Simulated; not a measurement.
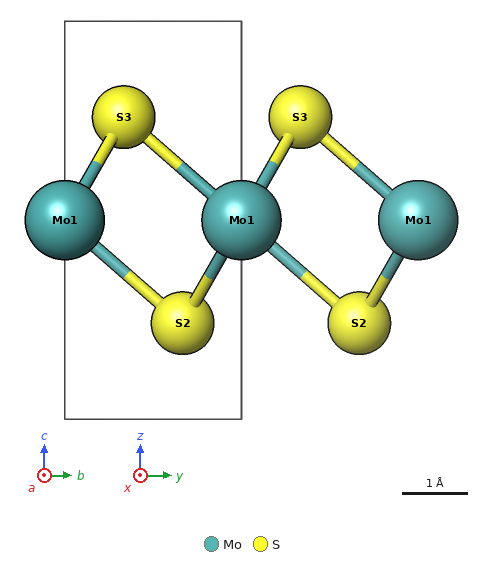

A crystal of MoS₂ (P-3m1): the cell is strained along y alone, with the atoms kept at their fractional coordinates. x, y and z are the Cartesian axes of the input. The picture shows the reference cell. Style: ball-and-stick. Shown: the cell of the calculation, repeated 3 × 2 × 1 with one cell outlined, along the a axis.

Method: DFT PBEsol, scalar-relativistic, plane waves, PAW. Set-up: plane-wave cutoff 420 eV; k-point mesh 18 × 18 × 8; occupations gaussian; smearing width 0.15 eV; no spin polarisation. Energies (free energies at the smearing named) are counted from the relaxed crystal.

```
Mo S
1.0
     3.14118    0.00000    0.00000
    -1.57059    2.72035    0.00000
     0.00000    0.00000    6.12471
Mo S
1 2
Direct
  0.00000 0.00000 0.50000
  0.33333 0.66667 0.24106
  0.66667 0.33333 0.75894
```

What energies does the calculation give (the strain: −0.100, −0.050, 0.000, 0.025, 0.075)?

| strain | ΔE (meV/atom) |
| --- | --- |
| −0.100 | 185.3 |
| −0.050 | 40.5 |
| 0.000 | 0.0 |
| 0.025 | 8.1 |
| 0.075 | 66.2 |

The lowest computed point lies at the strain 0.00 (0.0 meV/atom). The end points stand at 185.3 meV/atom (−0.10) and 66.2 meV/atom (0.075). The distortion takes the space group from P-3m1 to C2/m. At the strain −0.10 the cell of the drawing goes b 3.141 → 2.909 Å, γ 120.0° → 122.7°.

The computed profile:

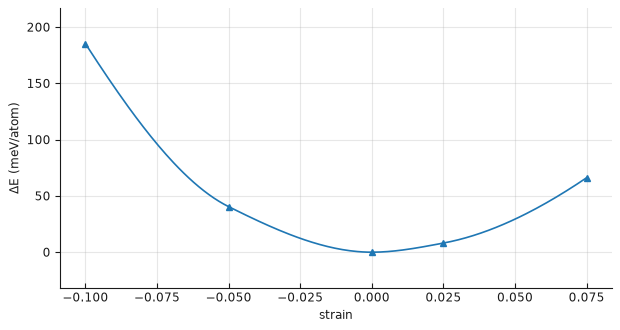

Limits of the set-up: without a dispersion correction the spacing of layers or molecules that only dispersion holds together is unreliable.

Timing: 5 of the runs behind this (PBEsol single point; inputs of 3 atoms) needed 12 to 42 s of wall time each (median 30 s), on one thread of Arm Neoverse V1. Launch command: `dft run input.yaml --threads 1 --pin off --max-ram 2560MiB --backend cpu --events-out ev --progress --plain --runs-dir out`. The hosts were shared, so the times are rough. The program was a development build.
